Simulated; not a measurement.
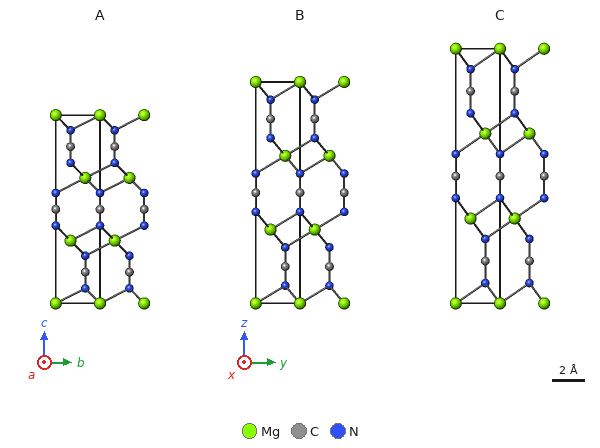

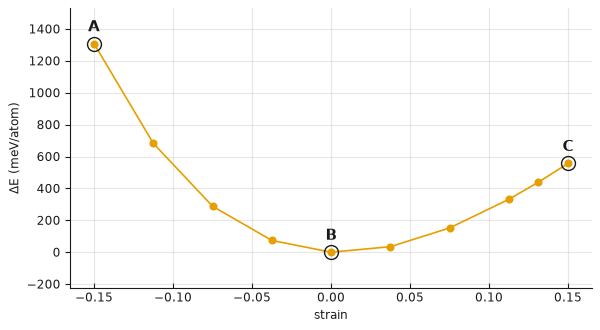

Solid MgCN$_{2}$ (R-3m): the cell is strained along z alone, with the atoms kept at their fractional coordinates. x, y and z are the Cartesian axes of the input. The lettered frames are marked on the plot. The picture is a ball-and-stick view of the conventional cell (3 times the calculation's cell), repeated 2 × 2 × 1 with one cell outlined, seen along the a axis. Lengths and directions refer to the drawn axes.

Theory: DFT PBE, scalar-relativistic, plane waves, PAW. Set-up: plane-wave cutoff 420 eV; k-point mesh 9 × 9 × 9; occupations gaussian; smearing width 0.05 eV; no spin polarisation. Energies (free energies at the smearing named) are counted from the cell as listed in its source, which wasn't relaxed.

> Describe the profile.

Of the computed points the lowest is at the strain 0.00, 0 meV/atom. At the ends of the scan the energy is 1308 meV/atom (−0.15) and 557 meV/atom (0.15). The unrelaxed reference is under a pressure of 3.8 GPa, which tilts the curve. The distortion keeps the space group R-3m. At the strain −0.15 the cell of the drawing goes c 14.147 → 12.025 Å.

Cost: 10 of the runs behind this (PBE single point; inputs of 4 atoms) needed 2.3 to 2.8 s of wall time each (median 2.5 s), on one thread (processor not recorded). The program was a development build.
